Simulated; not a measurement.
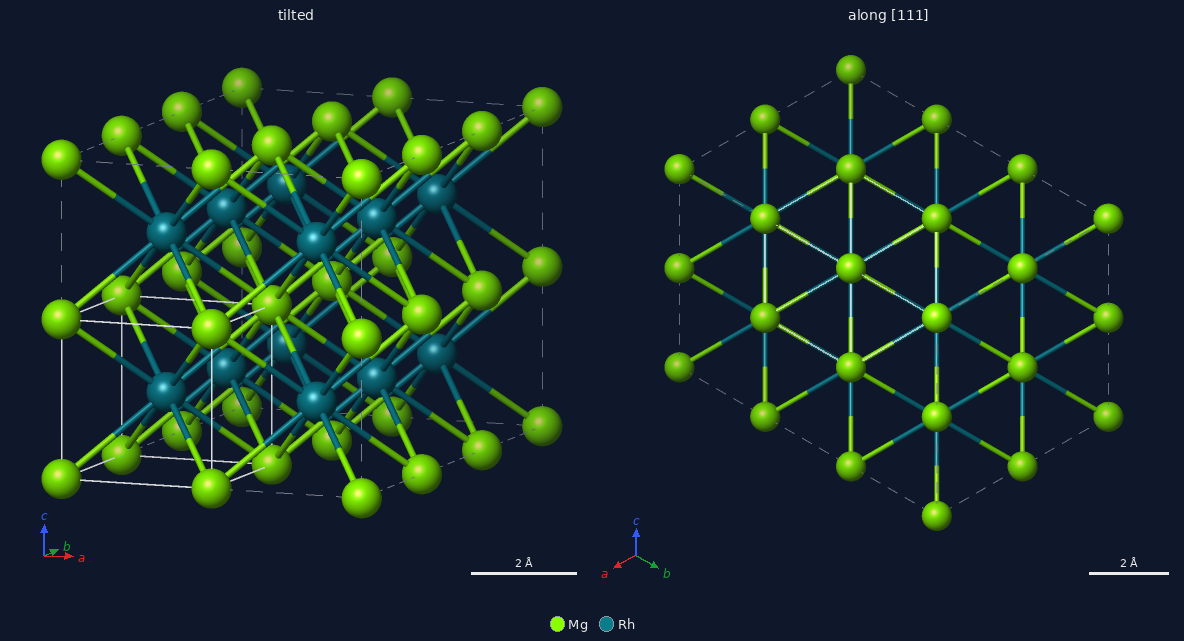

An orthographic ball-and-stick view of the structure, slightly off an axis and along [111]. Shown are 2×3×2 repeats of the conventional unit cell, one of them outlined in solid lines. Cell: a = 3.099 Å, b = 3.099 Å, c = 3.099 Å, α = 90.00°, β = 90.00°, γ = 90.00°.

The stoichiometry is MgRh. The structure has Pm-3m (No. 221) symmetry and a primitive cubic lattice. Type of structure: caesium chloride (CsCl, B2) type. It has 2 atoms to the cell (1 Mg, 1 Rh). Mg bonds to eight Rh in a cubic arrangement at about 2.7 Å. Each Rh atom is coordinated by eight Mg in a cubic arrangement at about 2.7 Å. Some metal-metal contacts may not be counted. The bonds build a three-dimensional framework.

Its origin is a structure as deposited in the Crystallography Open Database. Earlier steps of the study may have refined or changed the cell and positions. The program was used for an electronic-structure calculation on it.

Time and hardware: the PBEsol single point behind this (2 atoms in its input) took 1.3 s of wall time on 2 threads (processor not recorded). The program was a development build.
